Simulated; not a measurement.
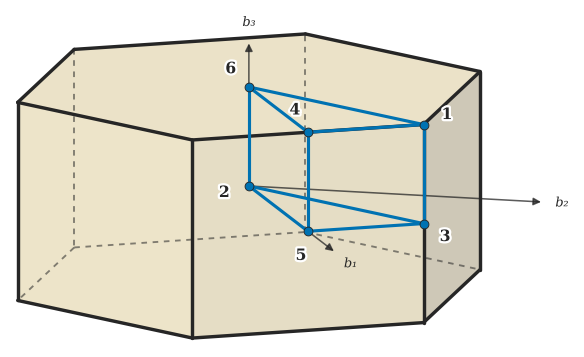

The first Brillouin zone of a primitive hexagonal lattice (hP; extended symbol hP2) is drawn with its special points numbered. Crystal: Mo, coordinates from a relaxation with the program, DFT PBE, scalar-relativistic, plane waves, PAW; the starting structure was generated, so it need not be a known form of this composition. The drawing is computed from the coordinates (standard cell, symmetry found to 0.002 Å).

a = 2.756 Å, b = 2.756 Å, c = 4.900 Å, α = 90.00°, β = 90.00°, γ = 120.00°.

Labels and path follow the convention of Hinuma et al. (2017), as computed by seekpath; the arrows show the directions of the reciprocal primitive vectors b₁, b₂, b₃, in which coordinates are given.

Q: Which special point is each number?

A:
```json
{"no.": "1", "label": "H", "coordinates": "(1/3, 1/3, 1/2)"}
{"no.": "2", "label": "Γ", "coordinates": "(0, 0, 0)"}
{"no.": "3", "label": "K", "coordinates": "(1/3, 1/3, 0)"}
{"no.": "4", "label": "L", "coordinates": "(1/2, 0, 1/2)"}
{"no.": "5", "label": "M", "coordinates": "(1/2, 0, 0)"}
{"no.": "6", "label": "A", "coordinates": "(0, 0, 1/2)"}
```

Timing: the PBE cell relaxation behind this (2 atoms in its input) needed 53 s (wall time) on 2 threads (processor not recorded). The program was a development build.
